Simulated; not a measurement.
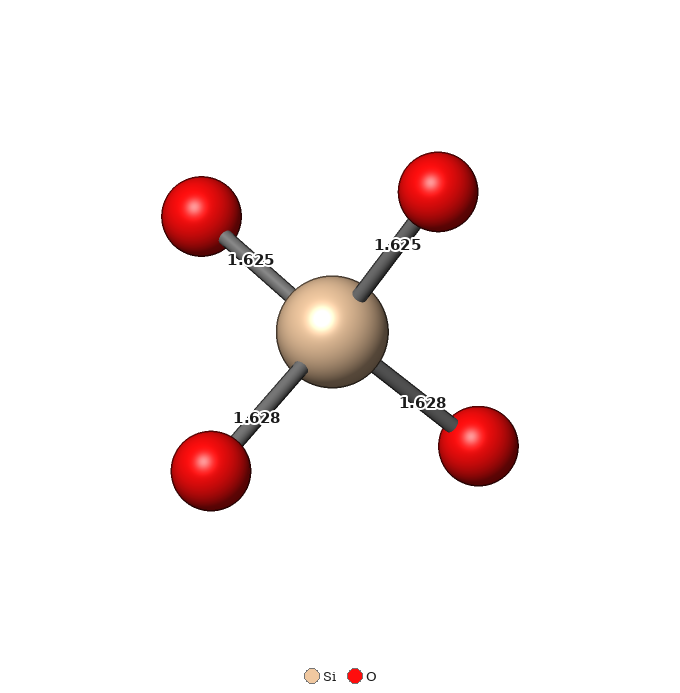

The surroundings of site Si1 (at 0.523, 0.523, 0.000) in SiO2 (P3_121), with bond lengths in Å.

Source of the atomic positions: coordinates from a relaxation with the program, DFT, PBE, plane waves, PAW.

```yaml
crystal:
  lattice:
    - [5.02004, 0.00000, 0.00000]
    - [-2.51002, 4.34748, 0.00000]
    - [0.00000, 0.00000, 5.50948]
  atoms:
    - { symbol: Si, position: [0.52347, 0.52347, 0.00000] }
    - { symbol: Si, position: [0.00000, 0.47653, 0.66667] }
    - { symbol: Si, position: [0.47653, 0.00000, 0.33333] }
    - { symbol: O, position: [0.25576, 0.41446, 0.79457] }
    - { symbol: O, position: [0.58554, 0.84130, 0.12791] }
    - { symbol: O, position: [0.15870, 0.74424, 0.46124] }
    - { symbol: O, position: [0.41446, 0.25576, 0.20543] }
    - { symbol: O, position: [0.74424, 0.15870, 0.53876] }
    - { symbol: O, position: [0.84130, 0.58554, 0.87209] }
```

Bond valence s = exp((R0 − d)/b), R0 fitted to published crystal structures with b = 0.37 Å; R0 in Å: Si4+–O 1.620.

**Calculate the bond-valence sum of Si1 from the bonds drawn.**

2 × 0.987 + 2 × 0.979 = 3.93 v.u., against a formal valence of 4: a close match.

**And over the whole structure?**

| site | x, y, z | formal valence | bond-valence sum | difference |
| --- | --- | --- | --- | --- |
| Si1 | 0.523, 0.523, 0.000 | +4 | 3.96 | -0.04 |
| O1 | 0.256, 0.414, 0.795 | −2 | 1.98 | -0.02 |

These sums include all anions within 5 Å. The global instability index (root mean square of the differences over all atoms) is 0.02 v.u.: little strain. Cells relaxed with PBE tend to have slightly long bonds, which would lower such sums; a cell held at other lengths needn't follow.

The PBE relaxation behind this (9 atoms in its input) took 26 s of wall time on 2 threads of AMD EPYC 7R13 (Zen 3), with a peak memory of 0.52 GiB. Launch command: `dft run input.yaml --threads 2 --pin off --max-ram 29491MiB --backend cpu --events-out ev --progress --plain --runs-dir out`. The host was shared, so the time is rough. The program was a development build.
